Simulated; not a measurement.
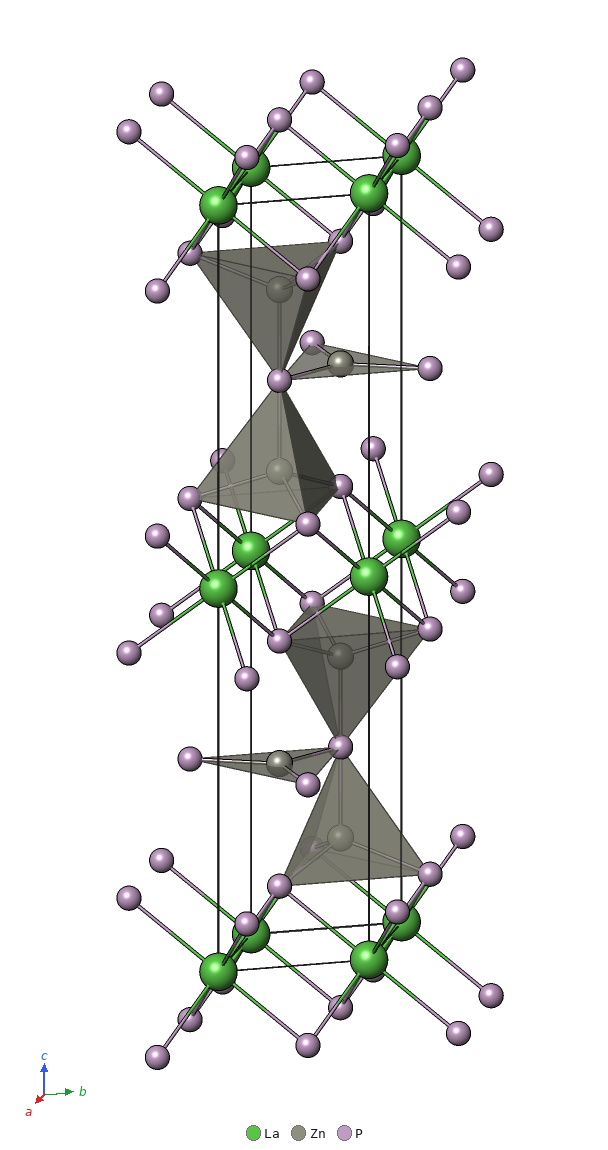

The image is a polyhedral drawing of a crystal, viewed slightly off an axis. The parallelepiped is the conventional unit cell. Some neighbours outside the box are added.

LaZn3P3, space group P6_3/mmc (No. 194), a = 4.048 Å, b = 4.048 Å, c = 20.193 Å, α = 90.00°, β = 90.00°, γ = 120.00°. The structure comes from a structure listed in the Materials Project. Earlier steps of the study may have refined or changed the cell and positions. It went into a calculation with the program.

This one geometry was computed with an electronic-structure code (DFT, plane waves, PAW) at five levels of theory: r2SCAN, HSE06, PBE with spin-orbit coupling, PBE and PBE0. It was relaxed beforehand with r2SCAN.

**How does the band gap change with the level of theory?**

PBE with spin-orbit coupling: a gap of 0.18 eV, indirect; PBE: a gap of 0.20 eV, indirect; r2SCAN: a gap of 0.37 eV, indirect; HSE06: a gap of 0.63 eV, indirect; PBE0: a gap of 1.27 eV, indirect.

**Collect the results in a table.**

| level | cutoff (eV) | k-mesh of the run's cell | gap (eV) | pressure (GPa) |
| --- | --- | --- | --- | --- |
| r2SCAN | 500 | 12×12×2 | 0.37 | 0.0 |
| HSE06 | 420 | 6×6×2 | 0.63 | 0.9 |
| PBE with spin-orbit coupling | 420 | 12×12×2 | 0.18 | 1.1 |
| PBE | 420 | 12×12×2 | 0.20 | 1.1 |
| PBE0 | 420 | 6×6×2 | 1.27 | 0.7 |

Gaps are taken on the k-mesh, the band path or extra points of each run.

Cost: 5 timed runs behind this (inputs of 14 atoms) took 8.7 s to 4.9 min of wall time each (median 48 s), on one NVIDIA H100 GPU, with 2 threads of AMD EPYC 7R13 (Zen 3). Of these: r2SCAN single point, 8.7 s; PBE band structure, 44 s; HSE06 single point, 4.8 min; PBE0 single point, 4.9 min. This isn't a like-for-like benchmark. The hosts were shared with other jobs. The program was a development build.
